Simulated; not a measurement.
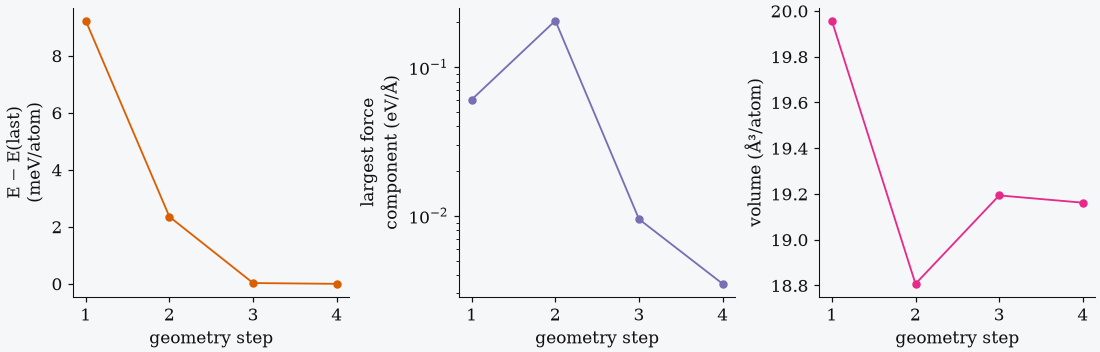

History of a geometry optimisation. BaP2Rh2 (I4/mmm, 5 atoms in the cell); DFT PBEsol, scalar-relativistic, plane waves, PAW; cutoff 420 eV, 12×12×12 k-mesh, Gaussian smearing of 0.1 eV. Atoms and cell relax. A closing SCF on a freshly chosen basis isn't drawn.

The optimisation met its thresholds at geometry 4, counting the start as the first. The energy fell by about 9.2 meV/atom from the first step to the last. The largest force component goes from about 0.06 eV/Å at the start to 3 × 10⁻³ eV/Å at the end, with a peak of 0.21 eV/Å at step 2. The volume shrinks from 19.96 to 19.16 Å³ per atom (−4.0 %), overshooting to 18.81 at step 2.

A run of the PBEsol cell relaxation behind this (5 atoms in its input) took 92 s of wall time on 2 threads of Intel Xeon Platinum 8488C (Sapphire Rapids). The host was shared with other jobs. The program was a development build.
